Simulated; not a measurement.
```yaml
crystal:
  lattice:
    - [3.13200, -3.13200, 0.00000]
    - [3.13200, 3.13200, 0.00000]
    - [0.00000, 0.00000, 5.95845]
  atoms:
    - { symbol: Ga, position: [0.00000, 0.00000, 0.00000] }
    - { symbol: Ga, position: [0.50000, 0.50000, 0.50000] }
    - { symbol: Sb, position: [0.50000, 0.00000, 0.25000] }
    - { symbol: Sb, position: [0.00000, 0.50000, 0.75000] }
```

Space group I-4m2; changed on purpose from its base cell (strain +0.025 along x and y, -0.025 along z, atoms carried along).

All numbers below come from an electronic-structure code, DFT PBEsol, scalar-relativistic, plane waves, PAW.

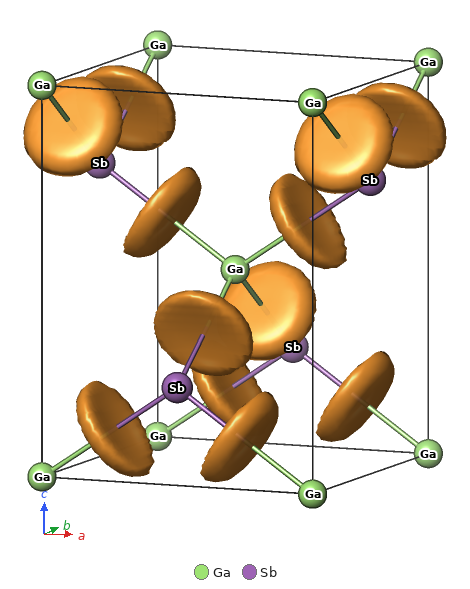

GaSb. Isosurface of the electron localisation function at 0.6 (orange), seen slightly off an axis. Only the valence region is drawn (cores and ρ < 0.01 e/Å³ removed). Sticks mark near contacts.

Question: Where are the electrons localised?

Answer: The ELF exceeds this value in eight regions between bonded Ga–Sb atoms (shared pairs), counted in one cell of 4 atoms. Any copies at cell faces, edges or corners count once.

Values along some short contacts:
Ga–Sb (2.67 Å): the ELF peaks at about 0.70 between the atoms.

Time and hardware: the PBEsol single point behind this (2 atoms in its input) took 14 s on 2 threads of Intel Xeon 6975P-C (Granite Rapids), with a peak memory of 0.8 GiB. The command was `dft run input.yaml --threads 2 --pin off --max-ram 5120MiB --backend cpu --events-out ev --progress --plain --runs-dir out`. The host was shared with other jobs. The program was a development build.
